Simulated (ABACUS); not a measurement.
## Run report: GaN, single-point calculation at one volume of an equation of state (part 2 of 2)

GaN (P6₃mc, 4 atoms in the cell); Kohn-Sham DFT of a periodic cell, PBE, PseudoDojo NC SR 0.4.1 PBE standard, no spin polarisation (ABACUS 3.10.1); cutoff 1142.88 eV, 10×10×5 k-mesh, fermi-dirac of 0.05 eV. The structure derives from an entry of the Crystallography Open Database. It belongs to a series of runs on one base structure; here: volume scaled by 1.02.

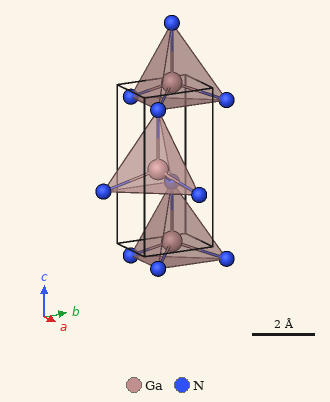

The structure (polyhedral view of the cell of the calculation, seen slightly off an axis; polyhedra are completed across the faces of the cell).

### The program's output, continued
```
----------------------------------------------------------

 PW ALGORITHM --------------- ION=   1  ELEC=   5--------------------------------

 Density error is 4.12468349697e-05
                          Error Threshold = 9.69794616061e-07
----------------------------------------------------------
     Energy           Rydberg                 eV
----------------------------------------------------------
 E_KohnSham     -347.5218667831      -4728.2775678473
 E_Harris       -347.5271262864      -4728.3491270606
 E_Fermi        0.8413659076         11.4473704467
----------------------------------------------------------

 PW ALGORITHM --------------- ION=   1  ELEC=   6--------------------------------

 Density error is 1.31240556625e-05
                          Error Threshold = 1.14574541583e-07
----------------------------------------------------------
     Energy           Rydberg                 eV
----------------------------------------------------------
 E_KohnSham     -347.5218791430      -4728.2777360123
 E_Harris       -347.5096388737      -4728.1111986048
 E_Fermi        0.8416324275         11.4509966351
----------------------------------------------------------

 PW ALGORITHM --------------- ION=   1  ELEC=   7--------------------------------

 Density error is 3.90643249566e-06
                          Error Threshold = 3.64557101736e-08
----------------------------------------------------------
     Energy           Rydberg                 eV
----------------------------------------------------------
 E_KohnSham     -347.5218783264      -4728.2777249020
 E_Harris       -347.5168840854      -4728.2097747668
 E_Fermi        0.8415885175         11.4503992089
----------------------------------------------------------

 PW ALGORITHM --------------- ION=   1  ELEC=   8--------------------------------

 Density error is 9.398726032e-08
                          Error Threshold = 1.08512013768e-08
----------------------------------------------------------
     Energy           Rydberg                 eV
----------------------------------------------------------
 E_KohnSham     -347.5218788251      -4728.2777316871
 E_Harris       -347.5207154484      -4728.2619031342
 E_Fermi        0.8415697770         11.4501442315
----------------------------------------------------------

 PW ALGORITHM --------------- ION=   1  ELEC=   9--------------------------------

 Density error is 1.11546690003e-08
                          Error Threshold = 2.61075723111e-10
----------------------------------------------------------
     Energy           Rydberg                 eV
----------------------------------------------------------
 E_KohnSham     -347.5218788350      -4728.2777318213
 E_Harris       -347.5215554465      -4728.2733318957
 E_Fermi        0.8415686269         11.4501285845
----------------------------------------------------------

 PW ALGORITHM --------------- ION=   1  ELEC=  10--------------------------------

 Density error is 1.05646422539e-09
                          Error Threshold = 3.09851916674e-11
----------------------------------------------------------
     Energy           Rydberg                 eV
----------------------------------------------------------
 E_KohnSham     -347.5218788379      -4728.2777318611
 E_KS(sigma->0) -347.5218788379      -4728.2777318611
 E_Harris       -347.5220416719      -4728.2799473319
 E_band         1.2612325502         17.1599491852
 E_one_elec     -106.7355023067      -1452.2110102636
 E_Hartree      87.9368510667        1196.4422386842
 E_xc           -96.2558431961       -1309.6279332610
 E_Ewald        -232.4673844018      -3162.8810270206
 E_entropy(-TS) -0.0000000000        -0.0000000001
 E_descf        0.0000000000         0.0000000000
 E_exx          0.0000000000         0.0000000000
 E_Fermi        0.8415666512         11.4501017036
----------------------------------------------------------

 charge density convergence is achieved
 final etot is -4728.2777319 eV
 EFERMI = 11.450101704 eV

 STATE ENERGY(eV) AND OCCUPATIONS    NSPIN == 1
 1/11 kpoint (Cartesian) = 0.0000 0.0000 0.0000 (4031 pws)
       1       -5.38952     0.00400000
       2       -4.55531     0.00400000
       3       -3.08113     0.00400000
       4       -3.06185     0.00400000
       5       -3.06185     0.00400000
       6       -3.00356     0.00400000
       7       -3.00356     0.00400000
       8       -2.83126     0.00400000
       9       -2.83126     0.00400000
      10       -2.73526     0.00400000
      11       -2.73526     0.00400000
      12       -1.42711     0.00400000
      13        3.48407     0.00400000
      14        9.45060     0.00400000
      15        9.45060     0.00400000
      16        10.4253     0.00400000
      17        10.4842     0.00400000
      18        10.4842     0.00400000
      19        12.3560    5.41767e-11
      20        14.6925    2.74875e-31
      21        19.6347    3.24997e-74
      22        20.3384    2.50983e-80

 2/11 kpoint (Cartesian) = -0.031240 0.018036 0.0000 (4033 pws)
       1       -5.29657      0.0240000
       2       -4.53410      0.0240000
       3       -3.06920      0.0240000
       4       -3.04864      0.0240000
       5       -3.03006      0.0240000
       6       -2.99244      0.0240000
       7       -2.98520      0.0240000
       8       -2.83888      0.0240000
       9       -2.83207      0.0240000
      10       -2.75035      0.0240000
      11       -2.73320      0.0240000
      12       -1.35728      0.0240000
      13        3.62374      0.0240000
      14        8.74371      0.0240000
      15        9.24969      0.0240000
      16        9.65009      0.0240000
      17        10.3276      0.0240000
      18        10.3988      0.0240000
      19        13.1221    7.20093e-17
      20        15.2865    1.14268e-35
      21        19.3340    7.96370e-71
      22        19.7235    3.29778e-74

 3/11 kpoint (Cartesian) = -0.062479 0.036072 0.0000 (4031 pws)
       1       -5.05914      0.0240000
       2       -4.48723      0.0240000
       3       -3.03936      0.0240000
       4       -3.02008      0.0240000
       5       -2.97032      0.0240000
       6       -2.93697      0.0240000
       7       -2.89616      0.0240000
       8       -2.85753      0.0240000
       9       -2.82618      0.0240000
      10       -2.77285      0.0240000
      11       -2.72845      0.0240000
      12       -1.16840      0.0240000
      13        4.01731      0.0240000
      14        7.28012      0.0240000
      15        8.31205      0.0240000
      16        8.78228      0.0240000
      17        10.0097      0.0240000
      18        10.1589      0.0240000
      19        14.2437    1.30370e-26
      20        16.2176    9.33097e-44
      21        18.2652    1.53158e-61
      22        19.1941    1.30706e-69

 4/11 kpoint (Cartesian) = -0.093719 0.054109 0.0000 (4053 pws)
       1       -4.79516      0.0240000
       2       -4.44571      0.0240000
       3       -3.01774      0.0240000
       4       -3.00018      0.0240000
       5       -2.93070      0.0240000
       6       -2.87835      0.0240000
       7       -2.86758      0.0240000
       8       -2.82781      0.0240000
       9       -2.79945      0.0240000
      10       -2.72251      0.0240000
      11       -2.53474      0.0240000
      12      -0.936794      0.0240000
      13        4.50901      0.0240000
      14        5.92033      0.0240000
      15        7.00212      0.0240000
      16        8.27992      0.0240000
      17        9.44779      0.0240000
      18        9.85580      0.0240000
      19        15.1299    2.61835e-34
      20        16.2818    2.58338e-44
      21        17.4449    2.04148e-54
      22        18.8670    9.07752e-67

 5/11 kpoint (Cartesian) = -0.12496 0.072145 0.0000 (4064 pws)
       1       -4.62394      0.0240000
       2       -4.42396      0.0240000
       3       -3.01545      0.0240000
       4       -2.99591      0.0240000
       5       -2.91287      0.0240000
       6       -2.86383      0.0240000
       7       -2.83406      0.0240000
       8       -2.82322      0.0240000
       9       -2.76208      0.0240000
      10       -2.71580      0.0240000
      11       -1.98228      0.0240000
      12      -0.850780      0.0240000
      13        4.35758      0.0240000
      14        5.53734      0.0240000
      15        6.15670      0.0240000
      16        7.91378      0.0240000
      17        8.72358      0.0240000
      18        9.61443      0.0240000
      19        15.5154    1.17321e-37
      20        16.0464    2.86593e-42
      21        16.7730    1.40070e-48
      22        18.9144    3.51431e-67

 6/11 kpoint (Cartesian) = 0.15620 0.27054 0.0000 (4060 pws)
       1       -4.57078      0.0120000
       2       -4.41811      0.0120000
       3       -3.01867      0.0120000
       4       -2.99633      0.0120000
       5       -2.90651      0.0120000
       6       -2.86679      0.0120000
       7       -2.81861      0.0120000
       8       -2.81288      0.0120000
       9       -2.74461      0.0120000
      10       -2.71225      0.0120000
      11       -1.54936      0.0120000
      12      -0.991439      0.0120000
      13        4.10497      0.0120000
      14        5.27075      0.0120000
      15        6.30921      0.0120000
      16        7.78118      0.0120000
      17        8.28617      0.0120000
      18        9.52373      0.0120000
      19        15.5345    4.00400e-38
      20        16.0034    3.38483e-42
      21        16.5304    8.96052e-47
      22        19.0024    3.02362e-68

[... levels at 5 further k points ...]

------------------------------------------------------------------------------------------
 TOTAL-FORCE (eV/Angstrom)
------------------------------------------------------------------------------------------
                       Ga1         0.0000000000         0.0000000000        -0.1316957848
                       Ga2         0.0000000000         0.0000000000        -0.1316957848
                        N1         0.0000000000         0.0000000000         0.1316957848
                        N2         0.0000000000         0.0000000000         0.1316957848
------------------------------------------------------------------------------------------

----------------------------------------------------------------
 TOTAL-STRESS (KBAR)
----------------------------------------------------------------
        29.1936196380         0.0000000000         0.0000000000
         0.0000000000        29.1936196390        -0.0000000000
         0.0000000000         0.0000000000        48.8214536761
----------------------------------------------------------------
 TOTAL-PRESSURE: 35.736231 KBAR

 --------------------------------------------
 !FINAL_ETOT_IS -4728.2777318611406372 eV
 --------------------------------------------
```

### Standard output
```
ABACUS v3.10.1

               Atomic-orbital Based Ab-initio Computation at UStc

%%%%%%%%%%%%%%%%%%%%%%%%%%%%%%%%%%%%%%%%%%%%%%%%%%%%%%%%%%%%%%%%%%%%%%%%%%%%%%%%%%%%%%%%%%%%%%%%%%%%%%%%%
 Warning: the number of valence electrons in pseudopotential > 3 for Ga: [Ar] 3d10 4s2 4p1
 Pseudopotentials with additional electrons can yield (more) accurate outcomes, but may be less efficient.
 If you're confident that your chosen pseudopotential is appropriate, you can safely ignore this warning.
%%%%%%%%%%%%%%%%%%%%%%%%%%%%%%%%%%%%%%%%%%%%%%%%%%%%%%%%%%%%%%%%%%%%%%%%%%%%%%%%%%%%%%%%%%%%%%%%%%%%%%%%%

 UNIFORM GRID DIM        : 36 * 36 * 60
 UNIFORM GRID DIM(BIG)   : 36 * 36 * 60
 ---------------------------------------------------------
 Self-consistent calculations for electrons
 ---------------------------------------------------------
 SPIN    KPOINTS         PROCESSORS  THREADS
 1       42              4           4
 ---------------------------------------------------------
 Use plane wave basis
 ---------------------------------------------------------
 ELEMENT NATOM       XC
 Ga      2
 N       2
 ---------------------------------------------------------
 Initial plane wave basis and FFT box
 ---------------------------------------------------------
 -------------------------------------------
 SELF-CONSISTENT :
 -------------------------------------------
 START CHARGE      : atomic
 ITER       ETOT/eV          EDIFF/eV         DRHO
 DA1     -4.72266863e+03   0.00000000e+00   1.0259e+00
 DA2     -4.72677306e+03  -4.10442985e+00   5.8290e-01
 DA3     -4.72826460e+03  -1.49153548e+00   4.1560e-03
 DA4     -4.72827755e+03  -1.29527178e-02   3.4913e-04
 DA5     -4.72827757e+03  -1.93284452e-05   4.1247e-05
 DA6     -4.72827774e+03  -1.68165002e-04   1.3124e-05
 DA7     -4.72827772e+03   1.11103116e-05   3.9064e-06
 DA8     -4.72827773e+03  -6.78511273e-06   9.3987e-08
 DA9     -4.72827773e+03  -1.34112774e-07   1.1155e-08
 DA10    -4.72827773e+03  -3.98901359e-08   1.0565e-09
----------------------------------------------------------------
 TOTAL-STRESS (KBAR)
----------------------------------------------------------------
        29.1936196380         0.0000000000         0.0000000000
         0.0000000000        29.1936196390        -0.0000000000
         0.0000000000         0.0000000000        48.8214536761
----------------------------------------------------------------
 TOTAL-PRESSURE: 35.736231 KBAR
```

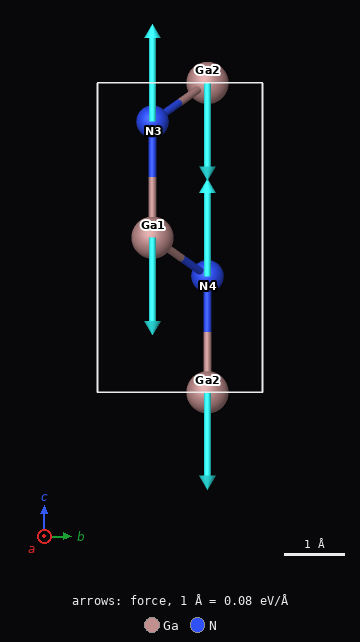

Forces on the atoms as teal arrows (ball-and-stick view of the cell of the calculation, along the a axis; atoms are numbered from 1 in the order of the input). The largest act on Ga1, Ga2 (0.13 eV/Å); N3, N4 (0.13 eV/Å). The geometry is not a stationary point of this energy.

The run was set up as follows.

### Input
```
INPUT_PARAMETERS
suffix              GaN
calculation         scf
basis_type          pw
pseudo_dir          ./
symmetry            1
dft_functional      pbe
ecutwfc             84
pseudo_rcut         10
nspin               1
nbands              22
ks_solver           dav
smearing_method     fd
smearing_sigma      0.00367493
scf_thr             1e-08
scf_nmax            100
mixing_type         broyden
mixing_beta         0.7
cal_force           1
cal_stress          1
kpar                4
```

### File STRU
```
ATOMIC_SPECIES
Ga 69.7230 Ga.upf
N 14.0070 N.upf

LATTICE_CONSTANT
1.8897261246

LATTICE_VECTORS
3.2010602164 0.0000000000 0.0000000000
-1.6005301082 2.7721994664 0.0000000000
0.0000000000 0.0000000000 5.2002129176

ATOMIC_POSITIONS
Direct

Ga
0.0
2
0.6666666667 0.3333333333 0.5000000000 1 1 1
0.3333333333 0.6666666667 0.0000000000 1 1 1

N
0.0
2
0.6666666667 0.3333333333 0.8750000000 1 1 1
0.3333333333 0.6666666667 0.3750000000 1 1 1
```

### File KPT
```
K_POINTS
0
Gamma
10 10 5 0 0 0
```

Launched with:
```bash
OMP_NUM_THREADS=1 mpirun -np 4 abacus > log
```

### Summary

| quantity | value |
| --- | --- |
| outcome | converged |
| space group (tolerance 0.01 Å) | P6₃mc (186) |
| electrons treated | 36 |
| free energy | −4728.2777 eV |
| Fermi energy | 11.450 eV |
| gap on the k-point mesh | 1.87 eV |
| pressure | 3.57 GPa |
| largest force (length of the vector) | 0.132 eV/Å |
| hardware | 4 threads of AMD EPYC (Zen 4), 16 GiB of memory available, shared host |
